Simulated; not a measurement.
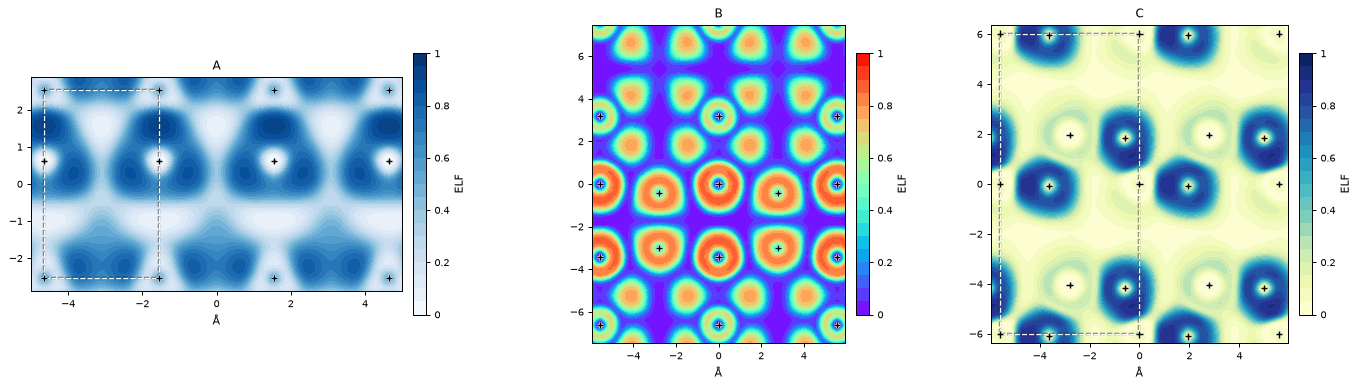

The ELF of 3 systems, each on a plane through atoms (crosses mark nuclei in the plane).

Computed with DFT PBE, scalar-relativistic, plane waves, PAW.

System 1: SrTiO3 (interface cell), the (100) plane of the calculation cell. Computed pressure about −2 GPa in this cell; computed without spin polarisation.

System 2: AlIn2N3, the (11̄0) plane of the conventional cell. Space group Cmc2₁; a structure from a database of computed crystals, not necessarily the ambient phase; changed on purpose from its base cell (equal strain along all axes, cell held, atoms relaxed: +1.5 %); computed pressure about −6 GPa in this cell.

```yaml
crystal:
  lattice:
    - [10.44502, 0.00000, 0.00000]
    - [0.00000, 6.01161, 0.00000]
    - [0.00000, 0.00000, 5.58272]
  atoms:
    - { symbol: Al, position: [0.00000, 0.65853, 0.48909] }
    - { symbol: Al, position: [0.50000, 0.15853, 0.48909] }
    - { symbol: Al, position: [0.00000, 0.34147, 0.98909] }
    - { symbol: Al, position: [0.50000, 0.84147, 0.98909] }
    - { symbol: In, position: [0.16202, 0.17292, 0.48753] }
    - { symbol: In, position: [0.66202, 0.67292, 0.48753] }
    - { symbol: In, position: [0.33798, 0.67292, 0.48753] }
    - { symbol: In, position: [0.83798, 0.17292, 0.48753] }
    - { symbol: In, position: [0.33798, 0.32708, 0.98753] }
    - { symbol: In, position: [0.83798, 0.82708, 0.98753] }
    - { symbol: In, position: [0.16202, 0.82708, 0.98753] }
    - { symbol: In, position: [0.66202, 0.32708, 0.98753] }
    - { symbol: N, position: [0.15099, 0.18236, 0.88500] }
    - { symbol: N, position: [0.65099, 0.68236, 0.88500] }
    - { symbol: N, position: [0.34901, 0.68236, 0.88500] }
    - { symbol: N, position: [0.84901, 0.18236, 0.88500] }
    - { symbol: N, position: [0.34901, 0.31764, 0.38500] }
    - { symbol: N, position: [0.84901, 0.81764, 0.38500] }
    - { symbol: N, position: [0.15099, 0.81764, 0.38500] }
    - { symbol: N, position: [0.65099, 0.31764, 0.38500] }
    - { symbol: N, position: [0.00000, 0.63218, 0.83784] }
    - { symbol: N, position: [0.50000, 0.13218, 0.83784] }
    - { symbol: N, position: [0.00000, 0.36782, 0.33784] }
    - { symbol: N, position: [0.50000, 0.86782, 0.33784] }
```

System 3: SiC, the (001) plane of the calculation cell. Space group P6₃mc.

```
Si C
1.0
    -3.09177    0.00000    0.00000
     0.00000    0.00000   -5.07402
     0.00000   -5.35510    0.00000
Si C
4 4
Cartesian
  -1.5459 -0.8925 -5.0509
  0.0000 -3.5701 -5.0509
  0.0000 -1.7850 -2.5139
  -1.5459 -4.4626 -2.5139
  -1.5459 -0.8925 -3.1437
  0.0000 -3.5701 -3.1437
  0.0000 -1.7850 -0.6066
  -1.5459 -4.4626 -0.6066
```

Question: Match each panel to its system.

Answer: Panel A is system 3, SiC: the plane holds Si and C. Si–C (1.91 Å): the ELF peaks at about 0.95 between the atoms: localised, covalent bonding. Panel B is system 1, SrTiO3: the plane holds Sr, Ti and O. Panel C is system 2, AlIn2N3: the plane holds Al, In and N. Al–N (1.93 Å): the ELF peaks at about 0.90 between the atoms; a shared but strongly polarised pair.

Wall times: PBE single point (8 atoms), 12 s on 2 threads of Arm Neoverse V1; PBE cell relaxation (30 atoms), 1.8 min on 4 threads of Intel Xeon 6975P-C (Granite Rapids); PBE relaxation (12 atoms), 2.1 min on 2 threads of Arm Neoverse V1. Launch command of the longest: `dft run input.yaml --threads 2 --pin off --max-ram 5120MiB --backend cpu --events-out ev --progress --plain --runs-dir out`. The times give a sense of scale, and aren't a controlled comparison. The hosts were shared with other jobs. The program was a development build.
